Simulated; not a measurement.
**What a change does: single-point calculation on SiO$_{2}$**

System: SiO$_{2}$ (6 atoms in the cell).
Method of the first run: DFT r2SCAN, scalar-relativistic, plane waves, PAW, no spin polarisation.

The structure derives from an entry of the Crystallography Open Database. Text and figures count atoms from 1; the logs count them from 0 in places.

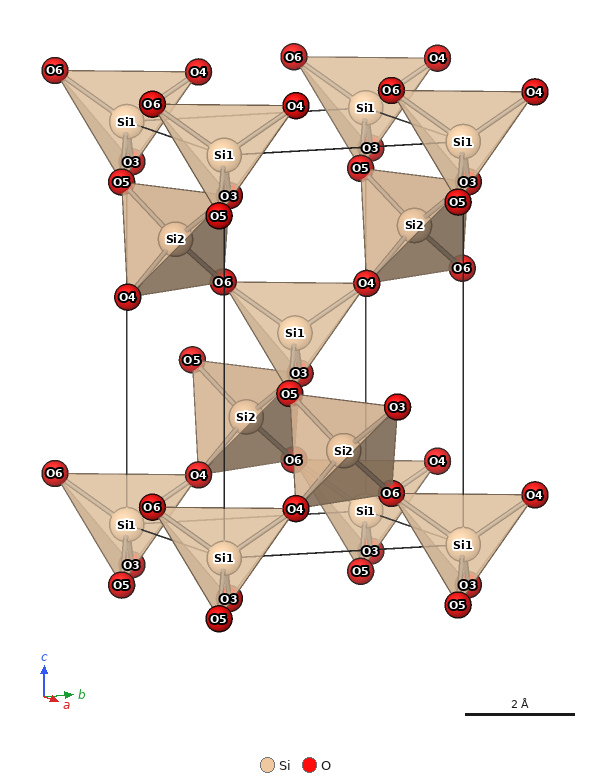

The structure as given in the input (polyhedral view of the cell 2 times as large as that of the calculation, set on its symmetry axes, seen slightly off an axis; polyhedra are completed across the faces of the cell; atoms are numbered from 1 in the order of the input). An atom can appear more than once, as a periodic image.

## Input file, the first run
```yaml
crystal:
  lattice:
    - [-2.37405, 2.37405, 3.744]
    - [2.37405, -2.37405, 3.744]
    - [2.37405, 2.37405, -3.744]
  atoms:
    - { symbol: Si, position: [0.0, 0.0, 0.0] }
    - { symbol: Si, position: [0.75, 0.25, 0.5] }
    - { symbol: O, position: [0.99838, 0.625, 0.87338] }
    - { symbol: O, position: [0.375, 0.24838, 0.37338] }
    - { symbol: O, position: [0.75162, 0.125, 0.12662] }
    - { symbol: O, position: [0.875, 0.00162, 0.62662] }
basis:
  ecutwfc: 500
kpoints:
  mp_grid: { grid: [1, 1, 1] }
hamiltonian:
  xc: r2scan
scf:
  occupations: { method: gaussian, width: 0.02 }
output:
  forces: true
  stress: true
  eigenvalues: true
```

Command:
```bash
dft run input.yaml --threads 1 --pin off --max-ram 2560MiB --backend cpu --events-out ev --progress --plain --runs-dir out
```

Hardware: 1 thread of Intel Xeon (Sapphire Rapids), 32 GiB of memory available, shared host.

## Output, shortened to warnings, some set-up lines, iterations and results (the first run)
```
Basis set: ecut = 500 eV, 2141 PW (Γ), exchange–correlation on 160×160×160 points (64 copies of the dense FFT grid, shifted against one another)
Symmetry: 8 space group operations
k-points: 1
Initial density: superposition of atomic densities (neutral atoms: chi_scale 0, normalization atom), corrected by the library's trained network
[...]
SCF iter   1: F=—  HF=-3558.674649 eV  |F-HF|=—  |Δ(HF+E_count)|=         —  Δρ=1.68e-2  dr2=2.03e-1  dr2_τ=6.04e-1  ethr=1.77e-3  ⟨swp⟩=6.0  Hψ=120  notcnv=0
SCF iter   2: F=—  HF=-3558.828697 eV  |F-HF|=—  |Δ(HF+E_count)|=   1.54e-1  Δρ=8.33e-3  dr2=1.84e-2  dr2_τ=6.46e-3  ethr=6.34e-4  ⟨swp⟩=3.0  Hψ=52  notcnv=0  defer=1
SCF iter   3: F=—  HF=-3558.828774 eV  |F-HF|=—  |Δ(HF+E_count)|=   7.63e-5  Δρ=3.14e-3  dr2=3.44e-3  dr2_τ=3.94e-4  ethr=5.76e-5  ⟨swp⟩=2.0  Hψ=38  notcnv=0
SCF iter   4: F=—  HF=-3558.829151 eV  |F-HF|=—  |Δ(HF+E_count)|=   3.77e-4  Δρ=1.08e-3  dr2=3.40e-4  dr2_τ=4.49e-5  ethr=1.08e-5  ⟨swp⟩=3.0  Hψ=38  notcnv=0
SCF iter   5: F=—  HF=-3558.829171 eV  |F-HF|=—  |Δ(HF+E_count)|=   2.01e-5  Δρ=1.78e-4  dr2=8.67e-6  dr2_τ=9.66e-7  ethr=1.06e-6  ⟨swp⟩=2.0  Hψ=36  notcnv=0
SCF iter   6: F=—  HF=-3558.829174 eV  |F-HF|=—  |Δ(HF+E_count)|=   3.08e-6  Δρ=1.85e-5  dr2=1.95e-7  dr2_τ=7.30e-9  ethr=2.71e-8  ⟨swp⟩=3.0  Hψ=37  notcnv=0
SCF iter   7: F=-3558.829174 eV  HF=-3558.829174 eV  |F-HF|=1.30e-9  |Δ(HF+E_count)|=   3.87e-8  Δρ=1.94e-6  dr2=1.48e-9  dr2_τ=9.93e-11  ethr=3.13e-10  ⟨swp⟩=6.0  Hψ=97  …
SCF 1 converged in 7 iterations: F = -3558.829174 eV  dr2 = 1.48e-9
SCF converged after 7 iterations
Free energy (F): -3558.829174 eV
Harris-Foulkes:  -3558.829174 eV  (|F-HF|=1.30e-9)
Internal energy: -3558.829174 eV  (E = F + TS)
E sigma→0 (E₀):  -3558.829174 eV
Fermi energy:    4.176127 eV
--- Per-component energies (eV) ---
  E_band       = -189.692606
  E_kinetic    = 811.539206
  E_local      = -2205.010400  (includes V_loc(G=0)·N_el)
  E_nonlocal   = 235.883574
  E_hartree    = 811.587230
  E_xc         = -399.763524
  E_vxc        = -529.178902  (∫ρ·V_xc dr)
  E_paw        = -1684.088532  (= ΣΔE_a)
  E_vpaw       = -159.533624  (= ΣTr[D̂ρ^β])
  E_aug_tail   = 0.004185  (compensation charges beyond the density's cutoff)
  E_vtau       = 33.429520  (kinetic-family band-sum trace: ∫τ·v_τ [+ j·A + Jᵃ·Aᵃ] dr)
  E_ewald      = -1128.700283
  E_core_change = -0.280630  (= ΣΔE_core)
  E_smearing   = -0.000000  (= −TS)
  E_closure    = -0.000000  (closes the sum)
  Σ components = -3558.829174   (vs F -3558.829174, Δ=0.00e0)
--- Forces (eV/Å), atoms counted from 1 ---
  atom   1  Si    -0.00000000     0.00000000    -0.00000000
  atom   2  Si    -0.00000000     0.00000000    -0.00000000
  atom   3  O      0.00000000     0.98415932     0.00000000
  atom   4  O      0.98415932     0.00000000     0.00000000
  atom   5  O     -0.00000000    -0.98415932     0.00000000
  atom   6  O     -0.98415932     0.00000000     0.00000000
  max |Σ_I F_I| component: 1.11e-16 eV/Å
--- Stress (GPa, compression-positive) ---
        0.618954       0.000000       0.000000
        0.000000       0.618954       0.000000
        0.000000       0.000000      -3.278475
  P = ⅓ Tr σ = -0.6802 GPa (-6.802 kbar)
```

For the second run the input was changed thus:
```diff
-  mp_grid: { grid: [1, 1, 1] }
+  mp_grid: { grid: [2, 2, 2], shift: [0.5, 0.5, 0.5] }
```

How does the second run compare with the first run?

The free energy of the second run is 216.0 meV per atom lower, which measures how much it depends on this numerical setting. The gap on the mesh goes from 6.65 to 7.92 eV. The pressure goes from −0.68 to −1.32 GPa. The largest force goes from 0.984 to 0.203 eV/Å. The SCF takes 6 iterations against 7. The irreducible k-points go from 1 to 3.

## Output, shortened to warnings, some set-up lines, iterations and results (the second run)
```
Basis set: ecut = 500 eV, 2141 PW (Γ), exchange–correlation on 160×160×160 points (64 copies of the dense FFT grid, shifted against one another)
Symmetry: 8 space group operations
k-points: 3 of 8 (time reversal used)
Initial density: superposition of atomic densities (neutral atoms: chi_scale 0, normalization atom), corrected by the library's trained network
[...]
SCF iter   1: F=—  HF=-3559.961500 eV  |F-HF|=—  |Δ(HF+E_count)|=         —  Δρ=7.16e-3  dr2=4.39e-2  dr2_τ=5.19e-1  ethr=1.77e-3  ⟨swp⟩=7.0  Hψ=393  notcnv=0
SCF iter   2: F=—  HF=-3560.125547 eV  |F-HF|=—  |Δ(HF+E_count)|=   1.64e-1  Δρ=4.48e-3  dr2=6.59e-3  dr2_τ=1.44e-3  ethr=1.37e-4  ⟨swp⟩=3.0  Hψ=162  notcnv=0  defer=6
SCF iter   3: F=—  HF=-3560.125276 eV  |F-HF|=—  |Δ(HF+E_count)|=   2.70e-4  Δρ=1.49e-3  dr2=1.00e-3  dr2_τ=1.07e-4  ethr=2.06e-5  ⟨swp⟩=3.0  Hψ=120  notcnv=0
SCF iter   4: F=—  HF=-3560.125238 eV  |F-HF|=—  |Δ(HF+E_count)|=   3.85e-5  Δρ=2.35e-4  dr2=3.07e-5  dr2_τ=3.25e-6  ethr=3.13e-6  ⟨swp⟩=2.0  Hψ=98  notcnv=0
SCF iter   5: F=—  HF=-3560.125233 eV  |F-HF|=—  |Δ(HF+E_count)|=   4.41e-6  Δρ=5.23e-5  dr2=1.22e-6  dr2_τ=1.28e-7  ethr=9.61e-8  ⟨swp⟩=2.0  Hψ=102  notcnv=0
SCF iter   6: F=-3560.125234 eV  HF=-3560.125234 eV  |F-HF|=1.06e-8  |Δ(HF+E_count)|=   6.42e-7  Δρ=1.04e-5  dr2=6.17e-8  dr2_τ=2.76e-9  ethr=3.13e-10  ⟨swp⟩=7.0  Hψ=302  …
SCF 1 converged in 6 iterations: F = -3560.125234 eV  dr2 = 6.17e-8
SCF converged after 6 iterations
Free energy (F): -3560.125234 eV
Harris-Foulkes:  -3560.125234 eV  (|F-HF|=1.06e-8)
Internal energy: -3560.125234 eV  (E = F + TS)
E sigma→0 (E₀):  -3560.125234 eV
Fermi energy:    4.588990 eV
--- Per-component energies (eV) ---
  E_band       = -194.996046
  E_kinetic    = 808.737712
  E_local      = -2199.813839  (includes V_loc(G=0)·N_el)
  E_nonlocal   = 235.673218
  E_hartree    = 807.520322
  E_xc         = -399.999264
  E_vxc        = -529.648017  (∫ρ·V_xc dr)
  E_paw        = -1683.266602  (= ΣΔE_a)
  E_vpaw       = -158.453792  (= ΣTr[D̂ρ^β])
  E_aug_tail   = 0.004132  (compensation charges beyond the density's cutoff)
  E_vtau       = 33.471584  (kinetic-family band-sum trace: ∫τ·v_τ [+ j·A + Jᵃ·Aᵃ] dr)
  E_ewald      = -1128.700283
  E_core_change = -0.280630  (= ΣΔE_core)
  E_smearing   = -0.000000  (= −TS)
  E_closure    = 0.000000  (closes the sum)
  Σ components = -3560.125234   (vs F -3560.125234, Δ=0.00e0)
--- Forces (eV/Å), atoms counted from 1 ---
  atom   1  Si     0.00000000    -0.00000000     0.00000000
  atom   2  Si     0.00000000     0.00000000     0.00000000
  atom   3  O      0.00000000    -0.20312576     0.00000000
  atom   4  O     -0.20312576    -0.00000000    -0.00000000
  atom   5  O     -0.00000000     0.20312576    -0.00000000
  atom   6  O      0.20312576    -0.00000000     0.00000000
  max |Σ_I F_I| component: 2.78e-17 eV/Å
--- Stress (GPa, compression-positive) ---
       -0.650198       0.000000       0.000000
        0.000000      -0.650198      -0.000000
        0.000000      -0.000000      -2.647979
  P = ⅓ Tr σ = -1.3161 GPa (-13.161 kbar)
```

## The two runs side by side

```tsv
quantity	the first run	the second run
outcome	converged	converged
free energy per atom (eV)	−593.1382	−593.3542
gap on the mesh (eV)	6.65	7.92
pressure (GPa)	−0.68	−1.32
largest force (eV/Å)	0.984	0.203
SCF iterations	7	6
irreducible k-points	1	3
plane waves at Γ	2141	2141
wall time (shared host)	2.2 s	2.5 s
```

For both runs: The mesh needn't hold the band edges, so the true gap of this method can differ. The k-point mesh may be coarse for a cell of this size, so the results may not be converged.
